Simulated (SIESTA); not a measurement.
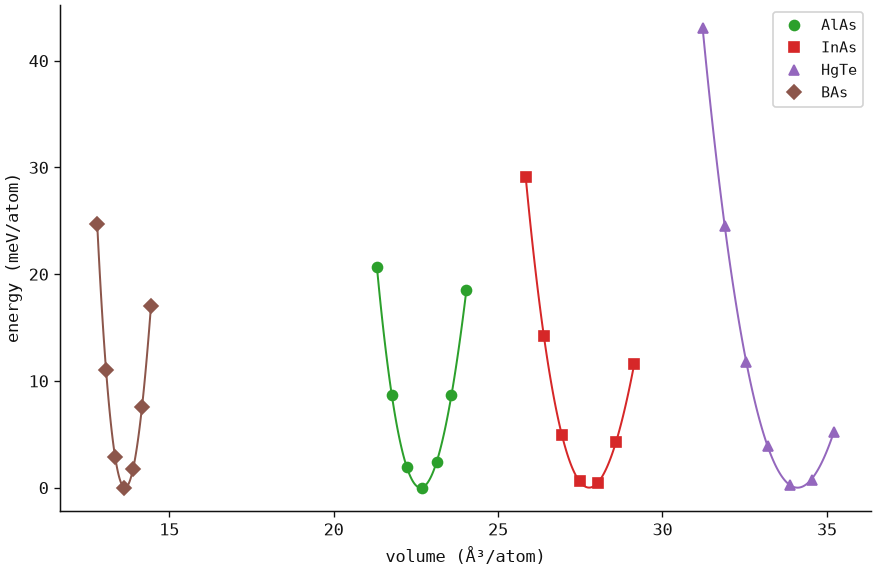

Plotted: energy against volume, with one curve for each compound, for AlAs, BAs, HgTe and InAs (all in space group F-43m (No. 216)).

Calculation (SIESTA 5.4.2): DFT in numerical atomic orbitals with pseudopotentials, no spin polarisation; energies at scaled volumes of the given cell, shape and fractions fixed, counted from the fit's minimum, third-order Birch-Murnaghan fit. Level: PBEsol with D3(BJ).

occupations Fermi–Dirac; smearing width 0.05 eV; potentials PseudoDojo 0.4 standard, converted to PSML.

Settings that differ: AlAs: k mesh 8×8×8; InAs: k mesh 8×8×8; HgTe: k mesh 7×7×7; BAs: k mesh 10×10×10.

Order the curves by fitted equilibrium volume, smallest first.

Answer. BAs 13.656, AlAs 22.645, InAs 27.769, HgTe 34.107 Å³/atom.

Order the curves by fitted bulk modulus, smallest first.

Answer. HgTe 49.2, InAs 60.3, AlAs 76.7, BAs 133.4 GPa.

Keep in mind: mulliken charges of long orbitals (AlAs); short basis over semicore shells (HgTe); spin-orbit coupling left out, heavy elements (HgTe); valence orbitals made in semicore potential (HgTe).

Cost: 4 timed runs behind this (PBEsol+D3(BJ) equation of state; inputs of 2 atoms) took 3.8 to 7.4 min of wall time each, on one thread of various Arm Neoverse and Intel Xeon processors. The hosts were shared with other jobs, which can slow a run.
